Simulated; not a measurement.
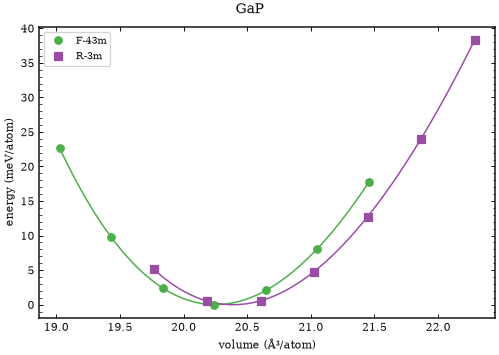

Energy against volume, with one curve for each structure, for GaP. Each energy curve has its own zero, so the curves don't rank the structures.

The fitted equilibrium volumes, smallest first, are F-43m 20.250, R-3m 20.389 Å³/atom. The fitted bulk moduli, smallest first, are R-3m 81.8, F-43m 87.8 GPa.

Calculation: plane-wave DFT, no spin polarisation; energies at scaled volumes of the given cell, shape and fractions fixed, counted from the fit's minimum, third-order Birch-Murnaghan fit. Level: r2SCAN.

```csv
setting,value
k mesh,8×8×8
occupations,Fermi–Dirac
smearing width,0.05 eV
potentials,built-in PAW
wave cutoff,500 eV
density cutoff,2000 eV
```

Cost: of two timed runs behind this (r2SCAN equation of state), the shorter took 28 s of wall time and the longer 73 s, on one thread of Intel Xeon at 2.3 GHz. Shared hosts; development build.
